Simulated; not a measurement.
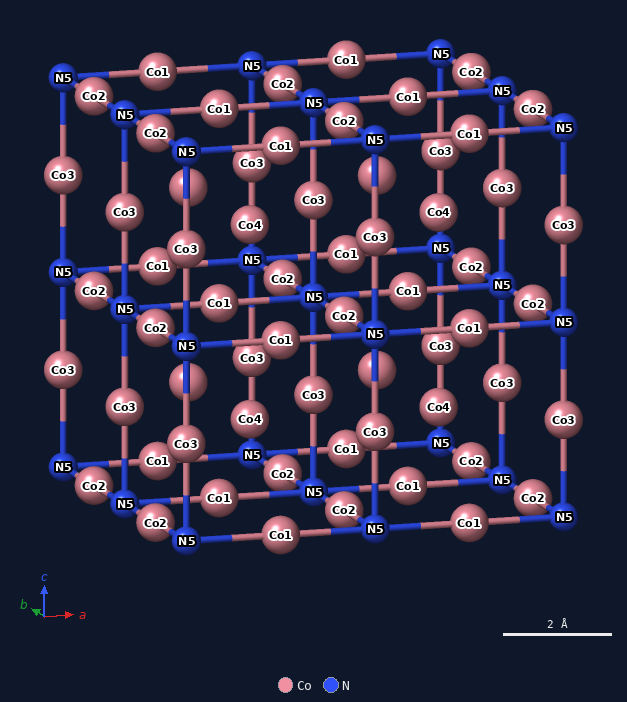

Fig. 1: The structure (ball-and-stick view of the cell of the calculation, repeated 2 × 2 × 2, seen slightly off an axis; atoms are numbered from 1 in the order of the input).

# Two runs on Co4N

System: Co4N (Pm-3m, 5 atoms in the cell).
Method of run A: DFT PBE, scalar-relativistic, plane waves, PAW, spin-polarised.

The structure derives from a Materials Project entry. Text and figures count atoms from 1; the logs count them from 0 in places.

The input, run A:
```yaml
crystal:
  lattice:
    - [3.7095306533, 0.0, 0.0]
    - [0.0, 3.7095306533, 0.0]
    - [0.0, 0.0, 3.7095306533]
  atoms:
    - { symbol: Co, position: [0.5, 0.0, 0.0], spin: 1.5 }
    - { symbol: Co, position: [0.0, 0.5, 0.0], spin: 1.5 }
    - { symbol: Co, position: [0.0, 0.0, 0.5], spin: 1.5 }
    - { symbol: Co, position: [0.5, 0.5, 0.5], spin: 1.5 }
    - { symbol: "N", position: [0.0, 0.0, 0.0] }
basis:
  ecutwfc: 420
  ecutrho_ratio: 4
kpoints:
  mp_grid: { grid: [10, 10, 10] }
hamiltonian:
  xc: pbe
scf:
  occupations: { method: gaussian, width: 0.05 }
output:
  forces: true
  stress: true
  eigenvalues: true
  populations: true
magnetization:
  spin_polarized: true
```

Launched with:
```bash
dft run input.yaml --threads 2 --pin off --max-ram 5120MiB --backend cpu --events-out ev --progress --plain --runs-dir out
```

Hardware: 2 threads of Intel Xeon (Sapphire Rapids), 64 GiB of memory available, shared host.

Output, shortened to warnings, some set-up lines, iterations and results (run A):
```
Basis set: ecut = 420 eV, 1021 PW (Γ), exchange–correlation on 50×50×50 points (8 copies of the dense FFT grid, shifted against one another)
Symmetry: 48 space group operations
k-points: 56 of 1000
Initial density: superposition of atomic densities (chi_scale 0.1, normalization cell, long waves kept (reshape's long-wave potential 0.02 eV rms))
[...]
SCF iter   1: F=—  HF=-20883.898146 eV  |F-HF|=—  |Δ(HF+E_count)|=         —  Δρ=7.59e-2 (↑6.44e-2 ↓7.59e-2)  dr2=2.59e0  dr2_m=1.52e0  M=6.641 μB ∫|m|=6.868 μB  β_m=0.30  …
SCF iter   2: F=—  HF=-20884.783211 eV  |F-HF|=—  |Δ(HF+E_count)|=   8.85e-1  Δρ=4.96e-2 (↑4.96e-2 ↓3.68e-2)  dr2=3.89e-1  dr2_m=7.45e-1  M=6.563 μB ∫|m|=6.840 μB  β_m=0.45  …
SCF iter   3: F=—  HF=-20887.240799 eV  |F-HF|=—  |Δ(HF+E_count)|=    2.46e0  Δρ=2.30e-2 (↑2.30e-2 ↓1.20e-2)  dr2=1.84e-1  dr2_m=1.12e-1  M=6.424 μB ∫|m|=6.771 μB  β_m=0.56  …
SCF iter   4: F=—  HF=-20888.058648 eV  |F-HF|=—  |Δ(HF+E_count)|=   8.18e-1  Δρ=2.42e-2 (↑6.70e-3 ↓2.42e-2)  dr2=2.59e-1  dr2_m=6.52e-2  M=6.365 μB ∫|m|=6.761 μB  β_m=0.78  …
SCF iter   5: F=—  HF=-20888.169093 eV  |F-HF|=—  |Δ(HF+E_count)|=         —  Δρ=1.16e-2 (↑6.85e-3 ↓1.16e-2)  dr2=1.08e-1  dr2_m=1.32e-2  M=6.338 μB ∫|m|=6.750 μB  β_m=0.78  …
[... 7 lines ...]
SCF iter  13: F=—  HF=-20888.158856 eV  |F-HF|=—  |Δ(HF+E_count)|=   1.85e-6  Δρ=4.17e-5 (↑2.49e-5 ↓4.17e-5)  dr2=9.76e-7  dr2_m=8.41e-8  M=6.319 μB ∫|m|=6.742 μB  β_m=0.97  …
SCF iter  14: F=—  HF=-20888.158856 eV  |F-HF|=—  |Δ(HF+E_count)|=   1.08e-7  Δρ=1.89e-5 (↑6.57e-6 ↓1.89e-5)  dr2=2.41e-7  dr2_m=2.17e-8  M=6.319 μB ∫|m|=6.742 μB  β_m=0.92  …
SCF iter  15: F=—  HF=-20888.158856 eV  |F-HF|=—  |Δ(HF+E_count)|=   1.16e-9  Δρ=7.51e-6 (↑3.15e-6 ↓7.51e-6)  dr2=4.25e-8  dr2_m=3.11e-9  M=6.319 μB ∫|m|=6.742 μB  β_m=0.96  …
SCF iter  16: F=-20888.158856 eV  HF=-20888.158856 eV  |F-HF|=6.28e-8  |Δ(HF+E_count)|=   2.56e-9  Δρ=1.15e-5 (↑1.67e-6 ↓1.15e-5)  dr2=7.18e-8  dr2_m=1.31e-8  M=6.319 μB …
SCF 1 converged in 16 iterations: F = -20888.158856 eV  dr2 = 7.18e-8
SCF converged after 16 iterations
Magnetization: 6.3195 μB (39.6597 up, 33.3403 down)
Absolute magnetization: 6.7419 μB (∫|ρ↑−ρ↓|, with the PAW one-centre terms)
Spin contamination: 0.0666 ħ² per cell (⟨S²⟩ above its minimum at these occupations)
Per-site moments (μB) at R_I (Å): [(1.3921558434299859, 0.765090697243125), (1.3921558434299866, 0.765090697243125), (1.3921558434299863, 0.765090697243125), (1.9620605747517597, 1.082001640486715), (0.0996752281090671, 0.765090697243125)]
Free energy (F): -20888.158856 eV
Harris-Foulkes:  -20888.158856 eV  (|F-HF|=6.28e-8)
Internal energy: -20888.148004 eV  (E = F + TS)
E sigma→0 (E₀):  -20888.153430 eV
Entropy (-TS):   -0.010852 eV (-2.170 meV/atom)
Fermi energy:    17.594063 eV
--- Per-component energies (eV) ---
  E_band       = -1038.786493
  E_kinetic    = 1940.708105
  E_local      = -12085.382108  (includes V_loc(G=0)·N_el)
  E_nonlocal   = 1873.684220
  E_hartree    = 5052.151612
  E_xc         = -693.533499
  E_vxc        = -893.872912  (∫ρ·V_xc dr)
  E_paw        = -6191.586230  (= ΣΔE_a)
  E_vpaw       = -1978.224246  (= ΣTr[D̂ρ^β])
  E_aug_tail   = 0.000523  (compensation charges beyond the density's cutoff)
  E_ewald      = -10784.190627
  E_smearing   = -0.010852  (= −TS)
  E_closure    = 0.000000  (closes the sum)
  Σ components = -20888.158856   (vs F -20888.158856, Δ=0.00e0)
--- Forces (eV/Å), atoms counted from 1 ---
  atom   1  Co     0.00000000    -0.00000000     0.00000000
  atom   2  Co     0.00000000     0.00000000    -0.00000000
  atom   3  Co     0.00000000    -0.00000000     0.00000000
  atom   4  Co     0.00000000     0.00000000    -0.00000000
  atom   5  N     -0.00000000    -0.00000000    -0.00000000
  max |Σ_I F_I| component: 1.58e-28 eV/Å
--- Stress (GPa, compression-positive) ---
        2.323813       0.000000       0.000000
       -0.000000       2.323813      -0.000000
        0.000000       0.000000       2.323813
  P = ⅓ Tr σ = 2.3238 GPa (23.238 kbar)
--- Löwdin populations: 5 sites ---
  site symbol       q [e]    m [muB]
     0     Co     16.5527     1.4503
     1     Co     16.5527     1.4503
     2     Co     16.5527     1.4503
     3     Co     16.6660     1.9461
     4      N      5.8342     0.1815
  spilling = 0.011529 (of n_electrons = 73.000000)
```

For run B the input was changed thus:
```diff
-    - [3.7095306533, 0.0, 0.0]
-    - [0.0, 3.7095306533, 0.0]
-    - [0.0, 0.0, 3.7095306533]
+    - [3.6718526323, 0.0, 0.0]
+    - [0.0, 3.6718526323, 0.0]
+    - [0.0, 0.0, 3.6718526323]
-    - { symbol: Co, position: [0.5, 0.0, 0.0], spin: 1.5 }
-    - { symbol: Co, position: [0.0, 0.5, 0.0], spin: 1.5 }
-    - { symbol: Co, position: [0.0, 0.0, 0.5], spin: 1.5 }
-    - { symbol: Co, position: [0.5, 0.5, 0.5], spin: 1.5 }
+    - { symbol: Co, position: [0.5, 0.0, 0.0], spin: 1.52 }
+    - { symbol: Co, position: [0.0, 0.5, 0.0], spin: 1.52 }
+    - { symbol: Co, position: [0.0, 0.0, 0.5], spin: 1.52 }
+    - { symbol: Co, position: [0.5, 0.5, 0.5], spin: 2.15 }
```

What does this change do to the results?

With the same functional and potentials, run B lies 11.6 meV per atom higher. The net moment of the cell goes from 6.32 to 6.22 μB. The pressure goes from 2.32 to 9.96 GPa. The volume per atom goes from 10.21 to 9.90 Å³. The SCF takes 17 iterations against 16. The plane waves at Γ go from 1021 to 949.

Output, shortened to warnings, some set-up lines, iterations and results (run B):
```
Basis set: ecut = 420 eV, 949 PW (Γ), exchange–correlation on 50×50×50 points (8 copies of the dense FFT grid, shifted against one another)
Symmetry: 48 space group operations
k-points: 56 of 1000
Initial density: superposition of atomic densities (chi_scale 0.1, normalization cell, long waves kept (reshape's long-wave potential 0.01 eV rms))
[...]
SCF iter   1: F=—  HF=-20883.671015 eV  |F-HF|=—  |Δ(HF+E_count)|=         —  Δρ=8.25e-2 (↑3.76e-2 ↓8.25e-2)  dr2=2.83e0  dr2_m=9.82e-1  M=6.600 μB ∫|m|=6.822 μB  β_m=0.30  …
SCF iter   2: F=—  HF=-20884.419915 eV  |F-HF|=—  |Δ(HF+E_count)|=   7.49e-1  Δρ=3.57e-2 (↑3.57e-2 ↓3.00e-2)  dr2=3.82e-1  dr2_m=3.44e-1  M=6.496 μB ∫|m|=6.764 μB  β_m=0.40  …
SCF iter   3: F=—  HF=-20886.681886 eV  |F-HF|=—  |Δ(HF+E_count)|=    2.26e0  Δρ=1.86e-2 (↑1.86e-2 ↓1.01e-2)  dr2=2.10e-1  dr2_m=3.39e-2  M=6.356 μB ∫|m|=6.674 μB  β_m=0.54  …
SCF iter   4: F=—  HF=-20887.861189 eV  |F-HF|=—  |Δ(HF+E_count)|=    1.18e0  Δρ=1.97e-2 (↑8.84e-3 ↓1.97e-2)  dr2=2.25e-1  dr2_m=2.90e-2  M=6.292 μB ∫|m|=6.653 μB  β_m=0.73  …
SCF iter   5: F=—  HF=-20888.065453 eV  |F-HF|=—  |Δ(HF+E_count)|=         —  Δρ=1.31e-2 (↑6.67e-3 ↓1.31e-2)  dr2=1.23e-1  dr2_m=1.36e-2  M=6.249 μB ∫|m|=6.624 μB  β_m=0.73  …
[... 8 lines ...]
SCF iter  14: F=—  HF=-20888.100895 eV  |F-HF|=—  |Δ(HF+E_count)|=   2.78e-7  Δρ=2.43e-5 (↑1.02e-5 ↓2.43e-5)  dr2=1.64e-7  dr2_m=9.58e-8  M=6.217 μB ∫|m|=6.612 μB  β_m=0.93  …
SCF iter  15: F=—  HF=-20888.100895 eV  |F-HF|=—  |Δ(HF+E_count)|=   1.63e-8  Δρ=6.85e-6 (↑5.76e-6 ↓6.85e-6)  dr2=2.82e-8  dr2_m=6.53e-9  M=6.217 μB ∫|m|=6.612 μB  β_m=0.97  …
SCF iter  16: F=—  HF=-20888.100895 eV  |F-HF|=—  |Δ(HF+E_count)|=   4.78e-9  Δρ=9.13e-6 (↑3.49e-6 ↓9.13e-6)  dr2=4.20e-8  dr2_m=6.26e-9  M=6.217 μB ∫|m|=6.612 μB  β_m=0.90  …
SCF iter  17: F=-20888.100895 eV  HF=-20888.100895 eV  |F-HF|=3.56e-8  |Δ(HF+E_count)|=   2.48e-9  Δρ=8.45e-6 (↑1.62e-6 ↓8.45e-6)  dr2=4.15e-8  dr2_m=6.39e-9  M=6.217 μB …
SCF 1 converged in 17 iterations: F = -20888.100895 eV  dr2 = 4.15e-8
SCF converged after 17 iterations
Magnetization: 6.2167 μB (39.6084 up, 33.3916 down)
Absolute magnetization: 6.6118 μB (∫|ρ↑−ρ↓|, with the PAW one-centre terms)
Spin contamination: 0.0619 ħ² per cell (⟨S²⟩ above its minimum at these occupations)
Per-site moments (μB) at R_I (Å): [(1.3591370611498474, 0.757319605411875), (1.3591370611498466, 0.757319605411875), (1.3591370611498454, 0.757319605411875), (1.9436701674525065, 1.0710116570245143), (0.09562845185381331, 0.757319605411875)]
Free energy (F): -20888.100895 eV
Harris-Foulkes:  -20888.100895 eV  (|F-HF|=3.56e-8)
Internal energy: -20888.089942 eV  (E = F + TS)
E sigma→0 (E₀):  -20888.095418 eV
Entropy (-TS):   -0.010953 eV (-2.191 meV/atom)
Fermi energy:    18.256188 eV
--- Per-component energies (eV) ---
  E_band       = -994.640405
  E_kinetic    = 1945.357873
  E_local      = -11911.813180  (includes V_loc(G=0)·N_el)
  E_nonlocal   = 1873.766360
  E_hartree    = 4986.693189
  E_xc         = -695.107137
  E_vxc        = -896.023475  (∫ρ·V_xc dr)
  E_paw        = -6192.136865  (= ΣΔE_a)
  E_vpaw       = -1979.311475  (= ΣTr[D̂ρ^β])
  E_aug_tail   = 0.000377  (compensation charges beyond the density's cutoff)
  E_ewald      = -10894.850558
  E_smearing   = -0.010953  (= −TS)
  E_closure    = 0.000000  (closes the sum)
  Σ components = -20888.100895   (vs F -20888.100895, Δ=0.00e0)
--- Forces (eV/Å), atoms counted from 1 ---
  atom   1  Co     0.00000000    -0.00000000     0.00000000
  atom   2  Co     0.00000000     0.00000000     0.00000000
  atom   3  Co     0.00000000     0.00000000     0.00000000
  atom   4  Co     0.00000000     0.00000000     0.00000000
  atom   5  N     -0.00000000     0.00000000    -0.00000000
  max |Σ_I F_I| component: 2.46e-28 eV/Å
--- Stress (GPa, compression-positive) ---
        9.956454      -0.000000       0.000000
       -0.000000       9.956454       0.000000
        0.000000       0.000000       9.956454
  P = ⅓ Tr σ = 9.9565 GPa (99.565 kbar)
--- Löwdin populations: 5 sites ---
  site symbol       q [e]    m [muB]
     0     Co     16.5594     1.4208
     1     Co     16.5594     1.4208
     2     Co     16.5594     1.4208
     3     Co     16.6698     1.9303
     4      N      5.8161     0.1765
  spilling = 0.011449 (of n_electrons = 73.000000)
```

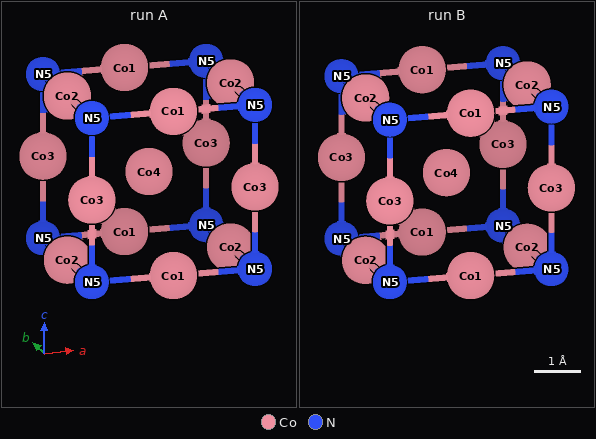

Fig. 2: The two input geometries at one scale (ball-and-stick view of the cell of the calculation, seen slightly off an axis). The atoms keep their places relative to the cell (all moves are under 0.005 Å). The volume changes by −3.0 %, with a = b = c 3.710 → 3.672 Å (−1.0 %). Among the contacts that change: Co1–N5 1.855 → 1.836 Å.

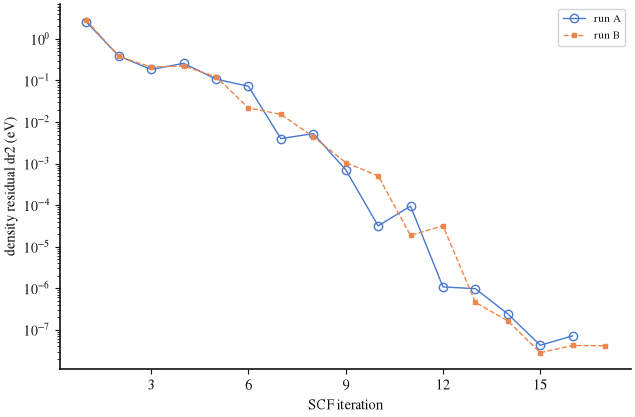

Fig. 3: Convergence of the two runs: density residual dr2 against the SCF iteration. Run A takes 16 iterations in all, and run B takes 17.

The two runs side by side:

```csv
quantity,run A,run B
outcome,converged,converged
free energy per atom (eV),−4177.6318,−4177.6202
"energy per atom, smearing taken to zero (eV)",−4177.6307,−4177.6191
gap on the mesh (eV),0.00,0.00
net moment of the cell (μB),6.32,6.22
absolute moment of the cell (μB),6.74,6.61
pressure (GPa),2.32,9.96
volume per atom (Å³),10.21,9.90
largest force (eV/Å),0.000,0.000
SCF iterations,16,17
irreducible k-points,56,56
plane waves at Γ,1021,949
wall time (shared host),13 s,13 s
```

For run B: The cell is under a pressure of 10.0 GPa at this level, so it is not at its volume of zero pressure.
